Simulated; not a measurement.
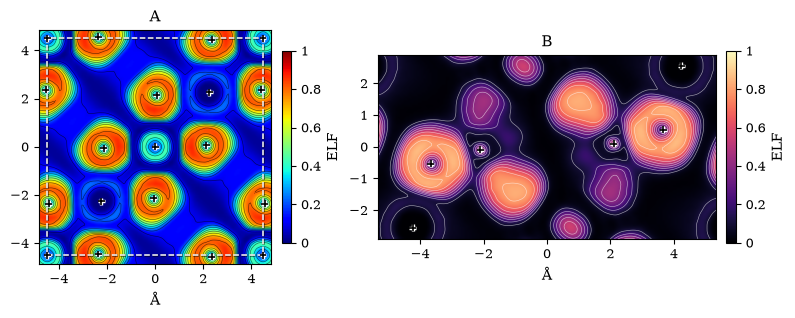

The electron localisation function of 2 systems, each on a plane through atoms (crosses mark nuclei in the plane).

Theory: DFT, r2SCAN, plane-wave PAW, default files, scalar-relativistic.

System 1: CaZnSi$_{2}$O$_{6}$, the (010) plane of the conventional cell. Space group C2/c; a structure from a database of computed crystals, not necessarily the ambient phase; not relaxed (largest force 0.4 eV/Å); computed pressure about −6 GPa in this cell.

```xyz
40
Lattice="9.9643 0.0000 0.0000 0.0000 9.0983 0.0000 -1.4963 0.0000 5.1102" Properties=species:S:1:pos:R:3 pbc="T T T"
Ca   -0.3741    6.3935    1.2775
Ca    4.6080    1.8444    1.2775
Ca   -1.1223    2.7047    3.8326
Ca    3.8599    7.2539    3.8326
Zn   -0.3741    0.8734    1.2775
Zn    4.6080    5.4226    1.2775
Zn   -1.1223    8.2248    3.8326
Zn    3.8599    3.6757    3.8326
Si    1.7587    0.8382    3.7338
Si    6.7409    5.3874    3.7338
Si    0.9789    5.3874    3.9315
Si    5.9610    0.8382    3.9315
Si    1.7270    3.7109    1.3764
Si    6.7092    8.2601    1.3764
Si    2.5069    8.2601    1.1787
Si    7.4890    3.7109    1.1787
O     2.7322    0.1591    2.5405
O     7.7144    4.7083    2.5405
O     1.5017    4.7083    0.0146
O     6.4838    0.1591    0.0146
O     0.7535    4.3900    2.5697
O     5.7357    8.9391    2.5697
O     1.9841    8.9391    5.0955
O     6.9662    4.3900    5.0955
O     2.3676    2.2469    4.2076
O     7.3498    6.7960    4.2076
O     0.3700    6.7960    3.4577
O     5.3521    2.2469    3.4577
O     1.1181    2.3022    0.9026
O     6.1003    6.8514    0.9026
O     3.1158    6.8514    1.6525
O     8.0979    2.3022    1.6525
O     0.9444    8.2841    0.7352
O     5.9265    3.7349    0.7352
O     3.2896    3.7349    1.8199
O     8.2717    8.2841    1.8199
O     2.5414    5.3633    4.3750
O     7.5235    0.8142    4.3750
O     0.1962    0.8142    3.2903
O     5.1783    5.3633    3.2903
```

System 2: MgIn$_{2}$O$_{4}$, the (110) plane of the conventional cell. Space group Imma; a structure from a database of computed crystals, not necessarily the ambient phase; computed pressure about −6 GPa in this cell.

```
Mg In O
1.0
     6.32812    0.00000    0.00000
     0.00000    6.43755    0.00000
     0.00000    0.00000    8.96412
Mg In O
4 8 16
Direct
  0.25000 0.25000 0.25000
  0.75000 0.75000 0.75000
  0.75000 0.25000 0.25000
  0.25000 0.75000 0.75000
  0.00000 0.75000 0.13065
  0.50000 0.25000 0.63065
  0.00000 0.25000 0.86935
  0.50000 0.75000 0.36935
  0.50000 0.00000 0.00000
  0.00000 0.50000 0.50000
  0.00000 0.00000 0.50000
  0.50000 0.50000 0.00000
  0.50000 0.02432 0.24289
  0.00000 0.52432 0.74289
  0.50000 0.47568 0.24289
  0.00000 0.97568 0.74289
  0.26383 0.25000 0.01272
  0.76383 0.75000 0.51272
  0.76383 0.25000 0.48728
  0.26383 0.75000 0.98728
  0.73617 0.25000 0.01272
  0.23617 0.75000 0.51272
  0.23617 0.25000 0.48728
  0.73617 0.75000 0.98728
  0.00000 0.02432 0.25711
  0.50000 0.52432 0.75711
  0.00000 0.47568 0.25711
  0.50000 0.97568 0.75711
```

**Which map belongs to which system?**

Panel A is system 2, MgIn$_{2}$O$_{4}$: the plane holds Mg, In and O. Mg–O (2.13 Å): the ELF peaks at about 0.85 in the valence shell of O, 0.6 Å from its nucleus, and is about 0.35 at the midpoint; an ionic contact with no shared pair. Panel B is system 1, CaZnSi$_{2}$O$_{6}$: the plane holds Zn, Si and O. Si–O (1.62 Å): the ELF peaks at about 0.85 between the atoms; a polar covalent bond.

Time and hardware: of two timed runs behind this (inputs of 14 to 20 atoms), the shorter took 47 s of wall time and the longer 53 s, on one thread of Intel Xeon 6975P-C (Granite Rapids) or Intel Xeon Platinum 8488C (Sapphire Rapids). Launch command: `dft run input.yaml --threads 1 --pin off --max-ram 2560MiB --backend cpu --events-out ev --progress --plain --runs-dir out`. The hosts were shared, and the program was a development build.
